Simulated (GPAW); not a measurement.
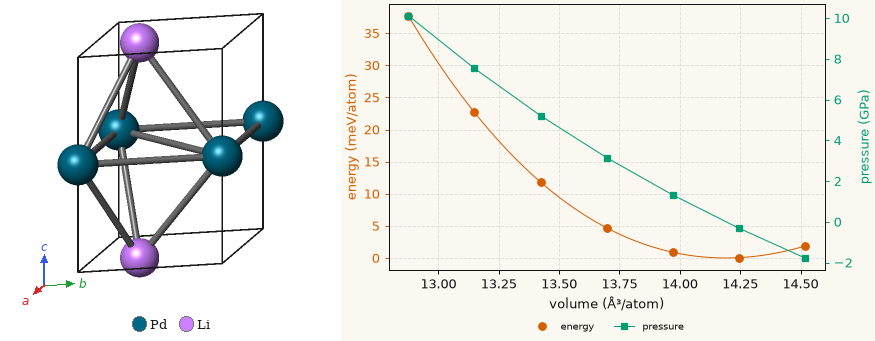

The plot gives the computed energy and pressure against volume for LiPd, space group P-6m2 (No. 187). The conventional cell is drawn beside the plot.

Structure:
```
CELL_PARAMETERS angstrom
2.76730 0.00000 0.00000
-1.38365 2.39655 0.00000
0.00000 0.00000 4.13060
ATOMIC_POSITIONS crystal
Pd 0.33333 0.66667 0.50000
Li 0.00000 0.00000 0.00000
```

How it was computed, with GPAW 26.7.0: PAW DFT in plane waves, on a grid or in atomic orbitals, no spin polarisation; energies at scaled volumes of the given cell, shape and fractions fixed, counted from the fit's minimum, third-order Birch-Murnaghan fit. Level: PBE.

- k mesh: 11×11×7
- occupations: Fermi–Dirac
- smearing width: 0.05 eV
- potentials: GPAW PAW data sets (gpaw data 1.2.1)
- wave cutoff: 800 eV
- program settings: basis pw

> What equilibrium volume and bulk modulus follow from the curve?

A third-order Birch–Murnaghan fit gives V0 = 14.19 Å³/atom, B0 = 81.8 GPa and B′ = 4.9.

> Read off the course of the pressure.

It falls from 10.12 GPa at volume 12.88 Å³/atom to −1.77 GPa at 14.52 Å³/atom, and changes sign near 14.19 Å³/atom.

Limits of the calculation: shape and atomic fractions are frozen while scaling, which makes layered, chain and framework solids too stiff.

Run time: the PBE equation of state behind this (2 atoms in its input) took 1.8 min of wall time on one thread of Intel Xeon 6975P-C (Granite Rapids). The host was shared, so the time is rough.
